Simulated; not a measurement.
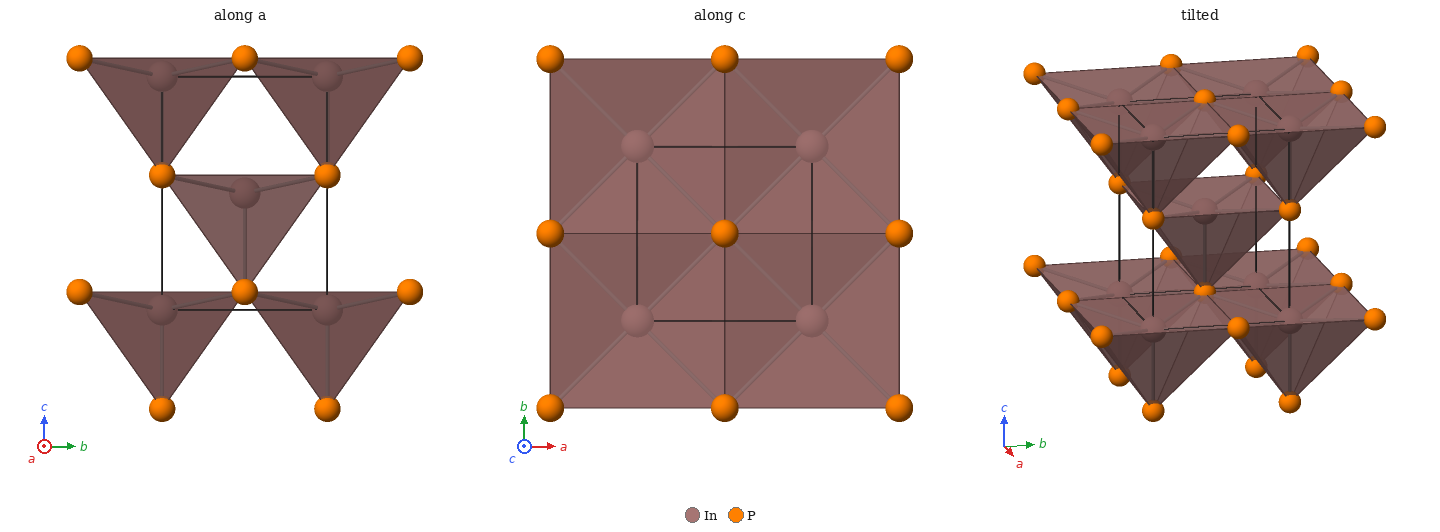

Polyhedral representation of a periodic structure, projected along the a axis, along the c axis and slightly off an axis. The wireframe shows the conventional unit cell. Some neighbours outside the box are added. Cell: a = 4.038 Å, b = 4.038 Å, c = 5.710 Å, α = 90.00°, β = 90.00°, γ = 90.00°.

Explain the picture.

- It has the composition InP.
- The symmetry is that of I4mm (No. 107), on a body-centred tetragonal lattice.
- The cell comprises 2 formula units: 2 In, 2 P.
- The polyhedra are InP5 square pyramids; they share corners and edges.
- Each In atom has five P in a distorted square pyramidal arrangement at about 2.4 to 2.9 Å around it. The coordination shell of P holds five In in a distorted square pyramidal arrangement at about 2.4 to 2.9 Å.
- The bonds build a three-dimensional framework.

The model was built from a structure as deposited in the Crystallography Open Database. The cell was then strained or its atoms displaced on purpose. It went into a calculation with the program.

At this level of theory the cell isn't at rest (force components up to 1.4 eV/Å), so its distances can differ from those at equilibrium, the more so the softer the solid.

Timing: the PBEsol single point behind this (2 atoms in its input) needed 25 s of wall time on one thread of Intel Xeon at 2.5 GHz (Skylake/Cascade Lake), with a peak memory of 0.47 GiB. The command was `dft run input.yaml --threads 1 --pin off --max-ram 2560MiB --backend cpu --events-out ev --progress --plain --runs-dir out`. The host was shared with other jobs. The program was a development build.
